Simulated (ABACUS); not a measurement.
Geometry relaxation, with input and output: Ag (part 1 of 2)

Ag (1 atom in the cell), computed with Kohn-Sham DFT of a periodic cell, PW91, SSSP 1.3 efficiency PBE, no spin polarisation (ABACUS 3.10.1).

The structure derives from an entry of the Crystallography Open Database.

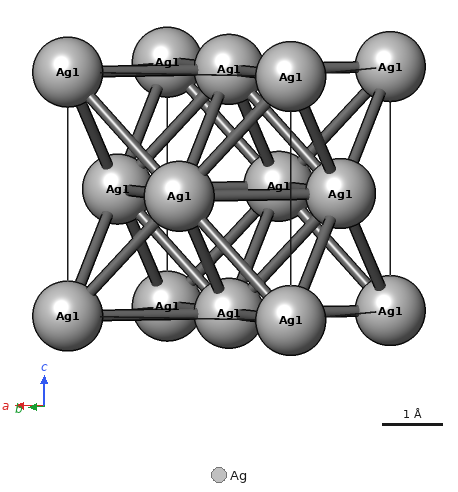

The input geometry (ball-and-stick view of the cell 4 times as large as that of the calculation, set on its symmetry axes, seen at an oblique angle; atoms are numbered from 1 in the order of the input).

Input
```
INPUT_PARAMETERS
suffix              Ag
calculation         cell-relax
basis_type          pw
pseudo_dir          ./
latname             fcc
symmetry            1
dft_functional      GGA_X_PW91+GGA_C_PW91
ecutwfc             55
pseudo_rcut         10
nspin               1
nbands              14
ks_solver           dav
smearing_method     fd
smearing_sigma      0.00367493
scf_thr             1e-08
scf_nmax            100
mixing_type         broyden
mixing_beta         0.7
cal_force           1
cal_stress          1
ecutrho             440
relax_nmax          60
force_thr_ev        0.02
relax_method        cg
out_stru            1
stress_thr          0.5
kpar                4
```

File STRU
```
ATOMIC_SPECIES
Ag 107.8682 Ag_ONCV_PBE-1.0.oncvpsp.upf

LATTICE_CONSTANT
7.7204760822

ATOMIC_POSITIONS
Direct

Ag
0.0
1
0.0000000000 0.0000000000 0.0000000000 1 1 1
```

File KPT
```
K_POINTS
0
Gamma
9 9 9 0 0 0
```

Command:
```bash
OMP_NUM_THREADS=1 mpirun -np 4 abacus > log
```

What the program printed
```
ABACUS v3.10.1

               Atomic-orbital Based Ab-initio Computation at UStc

 ------------------------------------------------------------------------------------

 READING GENERAL INFORMATION
                           global_out_dir = OUT.Ag/
                           global_in_card = INPUT
                               pseudo_dir = ./
                              orbital_dir =
                                    DSIZE = 4
                                    GSIZE = 1

 READING UNITCELL INFORMATION
                                    ntype = 1
                  lattice constant (Bohr) = 7.72048
              lattice constant (Angstrom) = 4.0855

 READING ATOM TYPE 1
                               atom label = Ag
                      L=0, number of zeta = 1
                      L=1, number of zeta = 1
                      L=2, number of zeta = 1
             number of atom for this type = 1

                        TOTAL ATOM NUMBER = 1
DIRECT COORDINATES
    atom                   x                   y                   z     mag                  vx                  vy                  vz
taud_Ag1            0.0000000000        0.0000000000        0.0000000000  0.0000        0.0000000000        0.0000000000        0.0000000000

                          Volume (Bohr^3) = 115.046
                             Volume (A^3) = 17.0481

 Lattice vectors: (Cartesian coordinate: in unit of a_0)
                 -0.5                  +0                +0.5
                   +0                +0.5                +0.5
                 -0.5                +0.5                  +0
 Reciprocal vectors: (Cartesian coordinate: in unit of 2 pi/a_0)
                   -1                  -1                  +1
                   +1                  +1                  +1
                   -1                  +1                  -1
 The esolver type has been set to : ksdft_pw

                PAO radial cut off (Bohr) = 10

 Read in pseudopotential file is Ag_ONCV_PBE-1.0.oncvpsp.upf
                     pseudopotential type = NC
          exchange-correlation functional = PBE
                 nonlocal core correction = 0
                        valence electrons = 19
                                     lmax = 2
                           number of zeta = 4
                     number of projectors = 6
                           L of projector = 0
                           L of projector = 0
                           L of projector = 1
                           L of projector = 1
                           L of projector = 2
                           L of projector = 2
 XC functional updated to : GGA_X_PW91+GGA_C_PW91
          exchange-correlation functional = GGA_X_PW91+GGA_C_PW91
     initial pseudo atomic orbital number = 10

 SETUP THE ELECTRONS NUMBER
            electron number of element Ag = 19
      total electron number of element Ag = 19
            AUTOSET number of electrons:  = 19
                           occupied bands = 10
                                   NBANDS = 14
                                   NLOCAL = 9

%%%%%%%%%%%%%%%%%%%%%%%%%%%%%%%%%%%%%%%%%%%%%%%%%%%%%%%%%%%%%%%%%%%%%%%%%%%%%%%%%%%%%%%%%%%%%%%%%%%%%%%%%%
 Warning: the number of valence electrons in pseudopotential > 11 for Ag: [Kr] 4d10 5s1
 Pseudopotentials with additional electrons can yield (more) accurate outcomes, but may be less efficient.
 If you're confident that your chosen pseudopotential is appropriate, you can safely ignore this warning.
%%%%%%%%%%%%%%%%%%%%%%%%%%%%%%%%%%%%%%%%%%%%%%%%%%%%%%%%%%%%%%%%%%%%%%%%%%%%%%%%%%%%%%%%%%%%%%%%%%%%%%%%%%

 SETUP THE PLANE WAVE BASIS
 energy cutoff for charge/potential (unit:Ry) = 220
            fft grid for charge/potential = [ 25, 25, 25 ]
                        fft grid division = [ 1, 1, 1 ]
        big fft grid for charge/potential = [ 40, 40, 40 ]
                                     nbxx = 64000
                                     nrxx = 15625

 SETUP PLANE WAVES FOR CHARGE/POTENTIAL
                    number of plane waves = 6375
                         number of sticks = 451

 PARALLEL PW FOR CHARGE/POTENTIAL
     PROC   COLUMNS(POT)             PW
        1            451           6375
 --------------- sum -------------------
        1            451           6375
                            number of |g| = 114
                                  max |g| = 332
                                  min |g| = 0

 energy cutoff for dense charge/potential (unit:Ry) = 440
      fft grid for dense charge/potential = [ 40, 40, 40 ]
                                     nrxx = 64000

 SETUP PLANE WAVES FOR dense CHARGE/POTENTIAL
                    number of plane waves = 18053
                         number of sticks = 913

 PARALLEL PW FOR dense CHARGE/POTENTIAL
     PROC   COLUMNS(POT)             PW
        1            913          18053
 --------------- sum -------------------
        1            913          18053
                            number of |g| = 224
                                  max |g| = 664
                                  min |g| = 0

----------- Double Check Mixing Parameters Begin ------------
mixing_type: broyden
mixing_beta: 0.7
mixing_gg0: 1
mixing_gg0_min: 0.1
mixing_ndim: 8
----------- Double Check Mixing Parameters End ------------

 LATTICE VECTORS: (CARTESIAN COORDINATE: IN UNIT OF A0)
                 -0.5                  +0                +0.5
                   +0                +0.5                +0.5
                 -0.5                +0.5                  +0
                       right hand lattice = 1
                                   NORM_A = 0.707107
                                   NORM_B = 0.707107
                                   NORM_C = 0.707107
                           ALPHA (DEGREE) = 60
                           BETA  (DEGREE) = 60
                           GAMMA (DEGREE) = 60

 The lattice vectors have been changed (STRU_SIMPLE.cif)

(for optimal symmetric configuration:)
                             BRAVAIS TYPE = 3
                     BRAVAIS LATTICE NAME = 03. Cubic F (face-centered)
                                    ibrav = 3
                                    IBRAV = 3
                                  BRAVAIS = FACE CENTERED CUBIC
                       LATTICE CONSTANT A = 1
Original cell was already a primitive cell.
                        ROTATION MATRICES = 48
              PURE POINT GROUP OPERATIONS = 48
                   SPACE GROUP OPERATIONS = 48
                              POINT GROUP = O_h
               POINT GROUP IN SPACE GROUP = O_h

 SETUP K-POINTS
                                    nspin = 1
                   Input type of k points = Monkhorst-Pack(Gamma)
                                   nkstot = 729
                       right hand lattice = 1
(for reciprocal lattice: )
                             BRAVAIS TYPE = 2
                     BRAVAIS LATTICE NAME = 02. Cubic I (body-centered)
                                    ibrav = 2
                       right hand lattice = 1
(for k-lattice: )
                             BRAVAIS TYPE = 2
                     BRAVAIS LATTICE NAME = 02. Cubic I (body-centered)
                                    ibrav = 2
                       right hand lattice = 1
                        ROTATION MATRICES = 48
                               nkstot_ibz = 35
K-POINTS REDUCTION ACCORDING TO SYMMETRY
     IBZ    DIRECT_X    DIRECT_Y    DIRECT_Z  WEIGHT  ibz2bz
       1  0.00000000  0.00000000  0.00000000  0.0014       0
       2  0.11111111  0.11111111  0.11111111  0.0110       1
       3  0.22222222  0.22222222  0.22222222  0.0110       2
       4  0.33333333  0.33333333  0.33333333  0.0110       3
       5  0.44444444  0.44444444  0.44444444  0.0110       4
       6  0.11111111  0.11111111  0.00000000  0.0082      10
       7  0.22222222  0.22222222  0.11111111  0.0329      11
       8  0.33333333  0.33333333  0.22222222  0.0329      12
       9  0.44444444  0.44444444  0.33333333  0.0329      13
      10 -0.44444444  0.44444444  0.44444444  0.0329      14
      11  0.44444444  0.33333333  0.33333333  0.0329      15
      12  0.22222222  0.22222222  0.33333333  0.0329      16
      13  0.22222222  0.11111111  0.11111111  0.0165      17
      14  0.22222222  0.22222222  0.00000000  0.0082      20
      15  0.33333333  0.11111111  0.33333333  0.0329      21
      16  0.44444444  0.44444444  0.22222222  0.0329      22
      17 -0.33333333  0.44444444  0.44444444  0.0329      23
      18 -0.44444444  0.33333333  0.33333333  0.0329      24
      19  0.44444444  0.22222222  0.22222222  0.0165      25
      20  0.33333333  0.33333333  0.00000000  0.0082      30
      21  0.44444444  0.44444444  0.11111111  0.0329      31
      22 -0.22222222  0.44444444  0.44444444  0.0329      32
      23 -0.33333333  0.33333333  0.33333333  0.0165      33
      24  0.44444444  0.44444444  0.00000000  0.0082      40
      25 -0.11111111  0.44444444  0.44444444  0.0165      41
      26  0.33333333  0.11111111  0.22222222  0.0329     102
      27  0.44444444  0.33333333  0.22222222  0.0658     103
      28 -0.44444444  0.44444444  0.33333333  0.0658     104
      29  0.44444444  0.33333333  0.11111111  0.0329     112
      30 -0.44444444  0.44444444  0.22222222  0.0658     113
[... 5 further k points ...]

                               nkstot now = 35
[... K-POINTS DIRECT COORDINATES: 35 rows ...]

           k-point number in this process = 9
       minimum distributed K point number = 8
[... stars of the k points ...]

[... K-POINTS CARTESIAN COORDINATES: 9 rows ...]

[... K-POINTS DIRECT COORDINATES: 9 rows ...]

 SETUP PLANE WAVES FOR WAVE FUNCTIONS
     energy cutoff for wavefunc (unit:Ry) = 55
              fft grid for wave functions = [ 25, 25, 25 ]
                    number of plane waves = 965
                         number of sticks = 127

 PARALLEL PW FOR WAVE FUNCTIONS
     PROC   COLUMNS(POT)             PW
        1            127            965
 --------------- sum -------------------
        1            127            965

 SETUP NONLOCAL PSEUDOPOTENTIALS IN PLANE WAVE BASIS
 Ag non-local projectors:
 projector 1 L=0
 projector 2 L=0
 projector 3 L=1
 projector 4 L=1
 projector 5 L=2
 projector 6 L=2
      TOTAL NUMBER OF NONLOCAL PROJECTORS = 18

 Init Non-Local PseudoPotential table :
 Init Non-Local-Pseudopotential done.

                                     npwx = 821

 Make real space PAO into reciprocal space.
       max mesh points in Pseudopotential = 1001
     dq(describe PAO in reciprocal space) = 0.01
                                    max q = 1491

 number of pseudo atomic orbitals for Ag is 4
WARNING: norm of atomic wavefunction # 3 of atomic type Ag is 0.999927, renormalized

 -------------------------------------------
 STEP OF RELAXATION : 1
 -------------------------------------------
                                 init_chg = atomic

 PW ALGORITHM --------------- ION=   1  ELEC=   1--------------------------------
 Notice: Threshold on eigenvalues was too large.
 hsover_error=0.19 > DRHO=0.0240537
 Origin diag ethr = 0.01
 New diag ethr = 0.000126599

 Density error is 0.0238030865312
                          Error Threshold = 0.000126598632804
----------------------------------------------------------
     Energy           Rydberg                 eV
----------------------------------------------------------
 E_KohnSham     -287.4233857323      -3910.5957844114
 E_Harris       -285.4535810934      -3883.7952173751
 E_Fermi        1.3307980096         18.1064358173
----------------------------------------------------------

 PW ALGORITHM --------------- ION=   1  ELEC=   2--------------------------------

 Density error is 0.00651157095935
                          Error Threshold = 0.000125279402796
----------------------------------------------------------
     Energy           Rydberg                 eV
----------------------------------------------------------
 E_KohnSham     -287.4296358783      -3910.6808220099
 E_Harris       -288.5174684540      -3925.4815435098
 E_Fermi        1.3471382104         18.3287556547
----------------------------------------------------------

 PW ALGORITHM --------------- ION=   1  ELEC=   3--------------------------------

 Density error is 8.56383746909e-05
                          Error Threshold = 3.42714261018e-05
----------------------------------------------------------
     Energy           Rydberg                 eV
----------------------------------------------------------
 E_KohnSham     -287.4311361216      -3910.7012338667
 E_Harris       -287.3417110320      -3909.4845431050
 E_Fermi        1.3422491452         18.2622365108
----------------------------------------------------------

 PW ALGORITHM --------------- ION=   1  ELEC=   4--------------------------------

 Density error is 2.95832763362e-06
                          Error Threshold = 4.50728287847e-07
----------------------------------------------------------
     Energy           Rydberg                 eV
----------------------------------------------------------
 E_KohnSham     -287.4311650686      -3910.7016277110
 E_Harris       -287.4248212108      -3910.6153150978
 E_Fermi        1.3429367357         18.2715916596
----------------------------------------------------------

 PW ALGORITHM --------------- ION=   1  ELEC=   5--------------------------------

 Density error is 1.71899097041e-07
                          Error Threshold = 1.55701454401e-08
```
